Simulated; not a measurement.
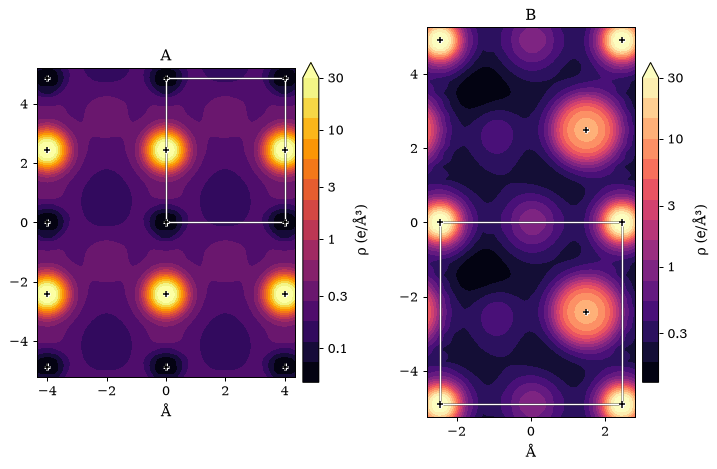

The valence pseudo-density of 2 systems, each on a plane through atoms (crosses mark nuclei in the plane).

Level of theory: DFT PBEsol, scalar-relativistic, plane waves, PAW.

System 1: Al$_{3}$Ni$_{2}$, the (010) plane of the conventional cell. Space group P-3m1; a structure from a database of computed crystals, not necessarily the ambient phase; computed without spin polarisation.

```yaml
crystal:
  lattice:
    - [4.00314, 0.00000, 0.00000]
    - [-2.00157, 3.46682, 0.00000]
    - [0.00000, 0.00000, 4.85946]
  atoms:
    - { symbol: Al, position: [0.00000, 0.00000, 0.00000] }
    - { symbol: Al, position: [0.33333, 0.66667, 0.64778] }
    - { symbol: Al, position: [0.66667, 0.33333, 0.35222] }
    - { symbol: Ni, position: [0.33333, 0.66667, 0.14557] }
    - { symbol: Ni, position: [0.66667, 0.33333, 0.85443] }
```

System 2: GaPt, the (010) plane of the conventional cell. Space group P2₁3; a structure from a database of computed crystals, not necessarily the ambient phase.

Q: Which map belongs to which system?

A: Panel A is system 1, Al$_{3}$Ni$_{2}$: the plane holds Al and Ni. Al–Ni (2.44 Å): ρ is about 0.37 e/Å³ halfway. Panel B is system 2, GaPt: the plane holds Ga and Pt. Ga–Pt (2.59 Å): ρ is about 0.42 e/Å³ halfway.

Wall-clock times: PBEsol cell relaxation (5 atoms), 57 s on one thread of Arm Neoverse V2; PBEsol single point (8 atoms), 82 s on 2 threads of Intel Xeon 6975P-C (Granite Rapids). This isn't a like-for-like benchmark. The hosts were shared with other jobs. The program was a development build.
